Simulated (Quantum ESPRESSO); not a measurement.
System: Sn₂Pt (space group Fm-3m).

How it was computed, with Quantum ESPRESSO 7.5: plane-wave DFT, no spin polarisation; energies at scaled volumes of the given cell, shape and fractions fixed, counted from the fit's minimum, third-order Birch-Murnaghan fit. All runs: no spin polarisation.

k mesh 7×7×7; occupations Fermi–Dirac; smearing width 0.05 eV; wave cutoff 925.2 eV; density cutoff 7401 eV.

Settings that differ: PBEsol: potentials GBRV-1.5-PBEsol; LDA: potentials GBRV-1.5-LDA.

Predict the pressure against volume, with one curve for each functional. The cases: PBEsol; LDA.

The fitted equilibrium volumes, smallest first, are LDA 21.918, PBEsol 22.408 Å³/atom. The fitted bulk moduli, smallest first, are PBEsol 110.4, LDA 117.6 GPa. For PBEsol, the pressure falls from 9.76 GPa at volume 20.78 Å³/atom to −4.62 GPa at 23.43 Å³/atom, and changes sign near 22.36 Å³/atom. For LDA, the pressure falls from 6.89 GPa at volume 20.78 Å³/atom to −6.87 GPa at 23.43 Å³/atom, and changes sign near 21.87 Å³/atom.

PBEsol:
| volume (Å³/atom) | pressure (GPa) |
| --- | --- |
| 20.78 | 9.76 |
| 21.22 | 6.62 |
| 21.66 | 3.82 |
| 22.10 | 1.31 |
| 22.54 | −0.92 |
| 22.99 | −2.89 |
| 23.43 | −4.62 |

LDA:
| volume (Å³/atom) | pressure (GPa) |
| --- | --- |
| 20.78 | 6.89 |
| 21.22 | 3.86 |
| 21.66 | 1.16 |
| 22.10 | −1.25 |
| 22.54 | −3.37 |
| 22.99 | −5.23 |
| 23.43 | −6.87 |

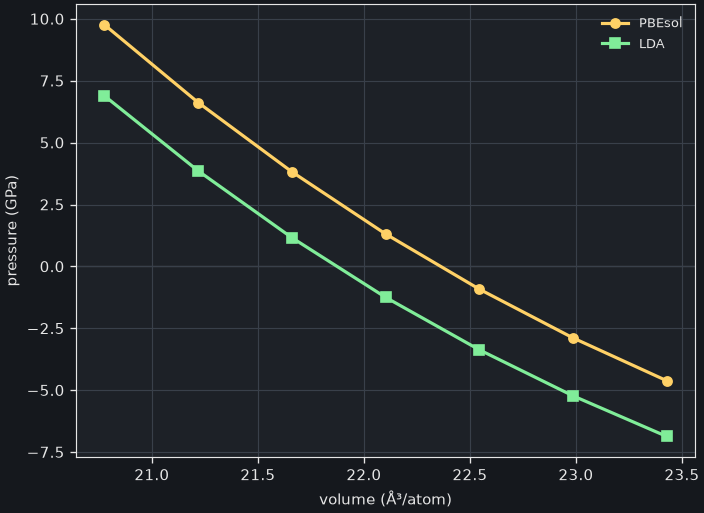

Note: spin-orbit coupling left out, heavy elements.

Wall-clock times with 3 atoms in the input: LDA single point (7 runs), 38 to 46 s each; PBEsol single point (7 runs), 42 to 50 s each; LDA equation of state, 4.9 min; PBEsol equation of state, 5.3 min. They ran on 2 MPI ranks of Arm Neoverse V2. Launch command: `OMP_NUM_THREADS=1 mpirun -n 2 pw.x -nk 2 -in pw.in > pw.out`. Each time covers all that its run computed. The hosts were shared with other jobs, which can slow a run.
